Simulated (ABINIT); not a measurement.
## Run report: GaN, geometry relaxation (part 2 of 2)

Continued. System: GaN (F-43m, 2 atoms in the cell). Method: Kohn-Sham DFT of a periodic cell, PBEsol, PseudoDojo NC SR PBEsol v0.4.1 standard, no spin polarisation (ABINIT 10.8.3); cutoff 1142.88 eV, 8×8×8 k-mesh, fermi-dirac of 0.05 eV. The structure derives from a Materials Project entry.

Geometry of the input (Å; fractional positions):
```
0.0000  2.2535  2.2535
2.2535  0.0000  2.2535
2.2535  2.2535  0.0000
Ga 0.0000  0.0000  0.0000
N  0.2500  0.2500  0.2500
```

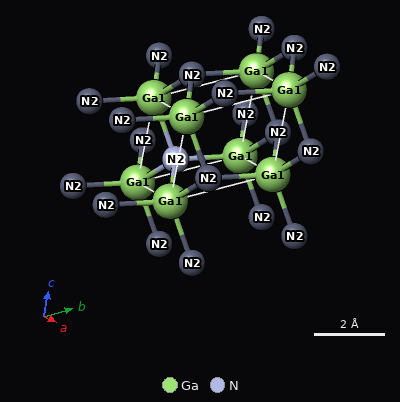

Fig. 1: The geometry at step 1 of the log (ball-and-stick view of the cell of the calculation, seen slightly off an axis; neighbours outside the cell are drawn fainter; atoms are numbered from 1 in the order of the input).

## Output, continued
```
--- !ResultsGS
iteration_state: {dtset: 1, itime: 2, icycle: 1, }
comment   : Summary of ground state results
lattice_vectors:
- [  0.0000000,   4.2545758,   4.2545758, ]
- [  4.2545758,   0.0000000,   4.2545758, ]
- [  4.2545758,   4.2545758,   0.0000000, ]
lattice_lengths: [   6.01688,    6.01688,    6.01688, ]
lattice_angles: [ 60.000,  60.000,  60.000, ] # degrees, (23, 13, 12)
lattice_volume:   1.5402769E+02
convergence: {deltae:  1.535E-12, res2:  1.136E-13, residm:  3.849E-03, diffor: null, }
etotal    :  -8.67301529E+01
entropy   :   0.00000000E+00
fermie    :   2.25474763E-01
cartesian_stress_tensor: # hartree/bohr^3
- [  1.33136344E-05,   0.00000000E+00,   0.00000000E+00, ]
- [  0.00000000E+00,   1.33136344E-05,   0.00000000E+00, ]
- [  0.00000000E+00,   0.00000000E+00,   1.33136344E-05, ]
pressure_GPa:  -3.9170E-01
xred      :
- [ -5.5680E-30,  -5.5680E-30,   9.2800E-30, Ga]
- [  2.5000E-01,   2.5000E-01,   2.5000E-01,  N]
cartesian_forces: # hartree/bohr
- [ -7.91102729E-30,  -7.91102729E-30,   2.37330819E-29, ]
- [  7.91102729E-30,   7.91102729E-30,  -2.37330819E-29, ]
force_length_stats: {min:   2.62379092E-29, max:   2.62379092E-29, mean:   2.62379092E-29, }
...

 Integrated electronic density in atomic spheres:
 ------------------------------------------------
 Atom  Sphere_radius  Integrated_density
    1        2.00000         10.89459953
    2        2.00000          5.21771691

---OUTPUT-----------------------------------------------------------------------

 Cartesian coordinates (xcart) [bohr]
  1.57929156895651E-29  1.57929156895651E-29 -4.73787470686954E-29
  2.12728790129958E+00  2.12728790129958E+00  2.12728790129958E+00
 Reduced coordinates (xred)
 -5.56797543009473E-30 -5.56797543009473E-30  9.27995905015789E-30
  2.50000000000000E-01  2.50000000000000E-01  2.50000000000000E-01
 Cartesian forces (fcart) [Ha/bohr]; max,rms= 2.37331E-29 1.51485E-29 (free atoms)
 -7.91102729180846E-30 -7.91102729180847E-30  2.37330818754254E-29
  7.91102729180846E-30  7.91102729180847E-30 -2.37330818754254E-29
 Gradient of E wrt nuclear positions in reduced coordinates (gred)
 -6.73161305788597E-29 -6.73161305788597E-29  6.73161305788597E-29
  6.73161305788597E-29  6.73161305788597E-29 -6.73161305788597E-29
 Scale of Primitive Cell (acell) [bohr]
  6.01687880218013E+00  6.01687880218012E+00  6.01687880218012E+00
 Real space primitive translations (rprimd) [bohr]
  0.00000000000000E+00  4.25457580259916E+00  4.25457580259916E+00
  4.25457580259916E+00  0.00000000000000E+00  4.25457580259916E+00
  4.25457580259916E+00  4.25457580259916E+00  0.00000000000000E+00
 Unitary Cell Volume (ucvol) [Bohr^3]=  1.54027686716520E+02
 Angles (23,13,12)= [degrees]
  6.00000000000000E+01  6.00000000000000E+01  6.00000000000000E+01
 Lengths [Bohr]
  6.01687880218013E+00  6.01687880218012E+00  6.01687880218012E+00
 Stress tensor in cartesian coordinates (strten) [Ha/bohr^3]
  1.33136344368338E-05  0.00000000000000E+00  0.00000000000000E+00
  0.00000000000000E+00  1.33136344368234E-05  0.00000000000000E+00
  0.00000000000000E+00  0.00000000000000E+00  1.33136344368200E-05
 Total energy (etotal) [Ha]= -8.67301528895410E+01

 Difference of energy with previous step (new-old):
           Absolute (Ha)=-9.38796E-06
           Relative     =-1.08243E-07

--- Iteration: ( 3/50) Internal Cycle: (1/1)
--------------------------------------------------------------------------------

---SELF-CONSISTENT-FIELD CONVERGENCE--------------------------------------------

--- !BeginCycle
iteration_state: {dtset: 1, itime: 3, icycle: 1, }
solver: {iscf: 7, nstep: 80, nline: 4, wfoptalg: 0, }
tolerances: {tolvrs: 1.00E-12, }
...

     iter   Etot(hartree)      deltaE(h)  residm     vres2
 ETOT  1  -86.730116824123    -8.673E+01 5.468E-04 4.823E-01
 ETOT  2  -86.730151361269    -3.454E-05 8.872E-05 1.618E-02
 ETOT  3  -86.730154470343    -3.109E-06 7.100E-05 4.669E-03
 ETOT  4  -86.730154912247    -4.419E-07 4.602E-05 8.189E-04
 ETOT  5  -86.730155032753    -1.205E-07 3.525E-05 3.293E-05
 ETOT  6  -86.730155036969    -4.217E-09 3.145E-05 4.587E-08
 ETOT  7  -86.730155036970    -7.532E-13 1.869E-05 1.429E-09
 ETOT  8  -86.730155036974    -3.595E-12 1.631E-05 2.061E-11
 ETOT  9  -86.730155036972     1.975E-12 9.189E-06 6.749E-14

 At SCF step    9       vres2   =  6.75E-14 < tolvrs=  1.00E-12 =>converged.

 Cartesian components of stress tensor (hartree/bohr^3)
  sigma(1 1)= -7.38045034E-08  sigma(3 2)=  0.00000000E+00
  sigma(2 2)= -7.38045034E-08  sigma(3 1)=  0.00000000E+00
  sigma(3 3)= -7.38045034E-08  sigma(2 1)=  0.00000000E+00

--- !ResultsGS
iteration_state: {dtset: 1, itime: 3, icycle: 1, }
comment   : Summary of ground state results
lattice_vectors:
- [  0.0000000,   4.2515877,   4.2515877, ]
- [  4.2515877,   0.0000000,   4.2515877, ]
- [  4.2515877,   4.2515877,   0.0000000, ]
lattice_lengths: [   6.01265,    6.01265,    6.01265, ]
lattice_angles: [ 60.000,  60.000,  60.000, ] # degrees, (23, 13, 12)
lattice_volume:   1.5370338E+02
convergence: {deltae:  1.975E-12, res2:  6.749E-14, residm:  9.189E-06, diffor: null, }
etotal    :  -8.67301550E+01
entropy   :   0.00000000E+00
fermie    :   2.26568640E-01
cartesian_stress_tensor: # hartree/bohr^3
- [ -7.38045034E-08,   0.00000000E+00,   0.00000000E+00, ]
- [  0.00000000E+00,  -7.38045034E-08,   0.00000000E+00, ]
- [  0.00000000E+00,   0.00000000E+00,  -7.38045034E-08, ]
pressure_GPa:   2.1714E-03
xred      :
- [ -6.6356E-31,  -6.6356E-31,   1.1059E-30, Ga]
- [  2.5000E-01,   2.5000E-01,   2.5000E-01,  N]
cartesian_forces: # hartree/bohr
- [ -0.00000000E+00,  -0.00000000E+00,  -0.00000000E+00, ]
- [ -0.00000000E+00,  -0.00000000E+00,  -0.00000000E+00, ]
force_length_stats: {min:   0.00000000E+00, max:   0.00000000E+00, mean:   0.00000000E+00, }
...

 Integrated electronic density in atomic spheres:
 ------------------------------------------------
 Atom  Sphere_radius  Integrated_density
    1        2.00000         10.91854273
    2        2.00000          5.24457611

---OUTPUT-----------------------------------------------------------------------

 Cartesian coordinates (xcart) [bohr]
  1.88077600989697E-30  1.88077600989696E-30 -5.64232802969090E-30
  2.12579385542181E+00  2.12579385542181E+00  2.12579385542181E+00
 Reduced coordinates (xred)
 -6.63555407230600E-31 -6.63555407230600E-31  1.10592567871767E-30
  2.50000000000000E-01  2.50000000000000E-01  2.50000000000000E-01
 Cartesian forces (fcart) [Ha/bohr]; max,rms= 0.00000E+00 0.00000E+00 (free atoms)
 -0.00000000000000E+00 -0.00000000000000E+00 -0.00000000000000E+00
 -0.00000000000000E+00 -0.00000000000000E+00 -0.00000000000000E+00
 Gradient of E wrt nuclear positions in reduced coordinates (gred)
  0.00000000000000E+00  0.00000000000000E+00  0.00000000000000E+00
  0.00000000000000E+00  0.00000000000000E+00  0.00000000000000E+00
 Scale of Primitive Cell (acell) [bohr]
  6.01265300229382E+00  6.01265300229382E+00  6.01265300229382E+00
 Real space primitive translations (rprimd) [bohr]
  0.00000000000000E+00  4.25158771084362E+00  4.25158771084362E+00
  4.25158771084361E+00  0.00000000000000E+00  4.25158771084361E+00
  4.25158771084361E+00  4.25158771084361E+00  0.00000000000000E+00
 Unitary Cell Volume (ucvol) [Bohr^3]=  1.53703382451737E+02
 Angles (23,13,12)= [degrees]
  6.00000000000000E+01  6.00000000000000E+01  6.00000000000000E+01
 Lengths [Bohr]
  6.01265300229382E+00  6.01265300229382E+00  6.01265300229382E+00
 Stress tensor in cartesian coordinates (strten) [Ha/bohr^3]
 -7.38045033768508E-08  0.00000000000000E+00  0.00000000000000E+00
  0.00000000000000E+00 -7.38045033803203E-08  0.00000000000000E+00
  0.00000000000000E+00  0.00000000000000E+00 -7.38045033803203E-08
 Total energy (etotal) [Ha]= -8.67301550369719E+01

 Difference of energy with previous step (new-old):
           Absolute (Ha)=-2.14743E-06
           Relative     =-2.47599E-08

 At Broyd/MD step   3, gradients are converged :
  max grad (force/stress) = 7.3805E-06 < tolmxf= 2.0000E-05 ha/bohr (free atoms)

================================================================================

 ----iterations are completed or convergence reached----

 Mean square residual over all n,k,spin=   24.375E-09; max=  91.894E-07
 reduced coordinates (array xred) for    2 atoms
      -0.000000000000     -0.000000000000      0.000000000000
       0.250000000000      0.250000000000      0.250000000000
 rms dE/dt=  0.0000E+00; max dE/dt=  0.0000E+00; dE/dt below (all hartree)
    1       0.000000000000      0.000000000000      0.000000000000
    2       0.000000000000      0.000000000000      0.000000000000

 cartesian coordinates (angstrom) at end:
    1      0.00000000000000     0.00000000000000    -0.00000000000000
    2      1.12492166260369     1.12492166260369     1.12492166260369

 cartesian forces (hartree/bohr) at end:
    1     -0.00000000000000    -0.00000000000000    -0.00000000000000
    2     -0.00000000000000    -0.00000000000000    -0.00000000000000
 frms,max,avg= 0.0000000E+00 0.0000000E+00   0.000E+00  0.000E+00  0.000E+00 h/b

 cartesian forces (eV/Angstrom) at end:
    1     -0.00000000000000    -0.00000000000000    -0.00000000000000
    2     -0.00000000000000    -0.00000000000000    -0.00000000000000
 frms,max,avg= 0.0000000E+00 0.0000000E+00   0.000E+00  0.000E+00  0.000E+00 e/A
 length scales=  6.012653002294  6.012653002294  6.012653002294 bohr
              =  3.181758943723  3.181758943723  3.181758943723 angstroms
 Fermi (or HOMO) energy (hartree) =   0.22657   Average Vxc (hartree)=  -0.44113
 Eigenvalues (hartree) for nkpt=  29  k points:
 kpt#   1, nband= 13, wtk=  0.00195, kpt=  0.0000  0.0000  0.0000 (reduced coord)
  -0.39260   -0.30466   -0.30466   -0.30466   -0.29299   -0.29299    0.19344    0.19344
   0.19344    0.25725    0.57110    0.57110    0.57110
      occupation numbers for kpt#   1
   2.00000    2.00000    2.00000    2.00000    2.00000    2.00000    2.00000    2.00000
   2.00000    0.00000    0.00000    0.00000    0.00000
 prteigrs : prtvol=0 or 1, do not print more k-points.

--- !EnergyTerms
iteration_state     : {dtset: 1, itime: 3, icycle: 1, }
comment             : Components of total free energy in Hartree
kinetic             :  7.00188601007083E+01
hartree             :  2.17321272247266E+01
xc                  : -2.37975731100798E+01
Ewald energy        : -5.84319897686260E+01
psp_core            :  3.48688448580615E+00
local_psp           : -6.04443865211807E+01
non_local_psp       : -3.92940774483115E+01
internal            : -8.67301550369568E+01
'-kT*entropy'       : -1.50325622176594E-11
total_energy        : -8.67301550369719E+01
total_energy_eV     : -2.36004774788486E+03
band_energy         : -3.13955415197979E+00
...

 Cartesian components of stress tensor (hartree/bohr^3)
  sigma(1 1)= -7.38045034E-08  sigma(3 2)=  0.00000000E+00
  sigma(2 2)= -7.38045034E-08  sigma(3 1)=  0.00000000E+00
  sigma(3 3)= -7.38045034E-08  sigma(2 1)=  0.00000000E+00

-Cartesian components of stress tensor (GPa)         [Pressure=  2.1714E-03 GPa]
- sigma(1 1)= -2.17140346E-03  sigma(3 2)=  0.00000000E+00
- sigma(2 2)= -2.17140346E-03  sigma(3 1)=  0.00000000E+00
- sigma(3 3)= -2.17140346E-03  sigma(2 1)=  0.00000000E+00

== END DATASET(S) ==============================================================
================================================================================

 -outvars: echo values of variables after computation  --------
            acell      6.0126530023E+00  6.0126530023E+00  6.0126530023E+00 Bohr
           etotal     -8.6730155037E+01
            fcart     -0.0000000000E+00 -0.0000000000E+00 -0.0000000000E+00
                      -0.0000000000E+00 -0.0000000000E+00 -0.0000000000E+00
            rprim      0.0000000000E+00  7.0710678119E-01  7.0710678119E-01
                       7.0710678119E-01  0.0000000000E+00  7.0710678119E-01
                       7.0710678119E-01  7.0710678119E-01  0.0000000000E+00
           strten     -7.3804503377E-08 -7.3804503380E-08 -7.3804503380E-08
                       0.0000000000E+00  0.0000000000E+00  0.0000000000E+00
           xangst      9.9526380258E-31  9.9526380258E-31 -2.9857914077E-30
                       1.1249216626E+00  1.1249216626E+00  1.1249216626E+00
             xred     -6.6355540723E-31 -6.6355540723E-31  1.1059256787E-30
                       2.5000000000E-01  2.5000000000E-01  2.5000000000E-01
 Calculation completed.
```

## Trajectory as extended XYZ (Å, eV, eV/Å), 3 frames, from step=0 to step=2
```
2
Lattice="0.0000 2.2535 2.2535 2.2535 0.0000 2.2535 2.2535 2.2535 0.0000" Properties=species:S:1:pos:R:3:forces:R:3 step=0 energy=-2360.04743
Ga    0.0000    0.0000    0.0000    0.0000   0.0000   0.0000
N     1.1267    1.1267    1.1267    0.0000   0.0000   0.0000
2
Lattice="0.0000 2.2514 2.2514 2.2514 0.0000 2.2514 2.2514 2.2514 0.0000" Properties=species:S:1:pos:R:3:forces:R:3 step=1 energy=-2360.04769
Ga    0.0000    0.0000    0.0000    0.0000   0.0000   0.0000
N     1.1257    1.1257    1.1257    0.0000   0.0000   0.0000
2
Lattice="0.0000 2.2498 2.2498 2.2498 0.0000 2.2498 2.2498 2.2498 0.0000" Properties=species:S:1:pos:R:3:forces:R:3 step=2 energy=-2360.04775
Ga    0.0000    0.0000    0.0000    0.0000   0.0000   0.0000
N     1.1249    1.1249    1.1249    0.0000   0.0000   0.0000
```

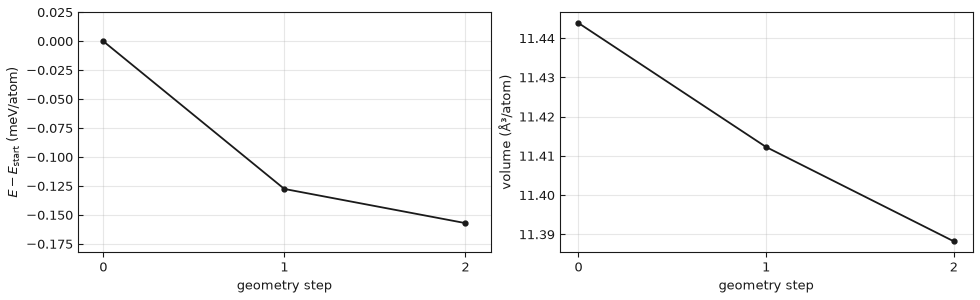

Fig. 2: Progress of the relaxation, step by step (steps are counted from 0). No atom moves by more than 0.005 Å relative to the cell. The volume changes by −0.5 %, with a = b = c 4.507 → 4.500 Å (−0.2 %). The space group stays F-43m (No. 216). After 2 geometry steps the energy has fallen by 0.2 meV per atom. All forces vanish by symmetry, so only the cell relaxes.

## Results in brief

| quantity | value |
| --- | --- |
| outcome | converged |
| space group (tolerance 0.01 Å) | F-43m (216) |
| electrons treated | 18 |
| free energy | −2360.0477 eV |
| Fermi energy | 6.165 eV |
| gap on the k-point mesh | 1.74 eV |
| pressure | 0.00 GPa |
| final volume | 22.78 Å³ |
| largest force (length of the vector) at the end | under 0.001 eV/Å |
| final cell | a = 3.182 Å, b = 3.182 Å, c = 3.182 Å, α = 60.00°, β = 60.00°, γ = 60.00° |
| hardware | 1 thread of Intel Xeon @ 2.70GHz, 189 GiB of memory available, shared host |
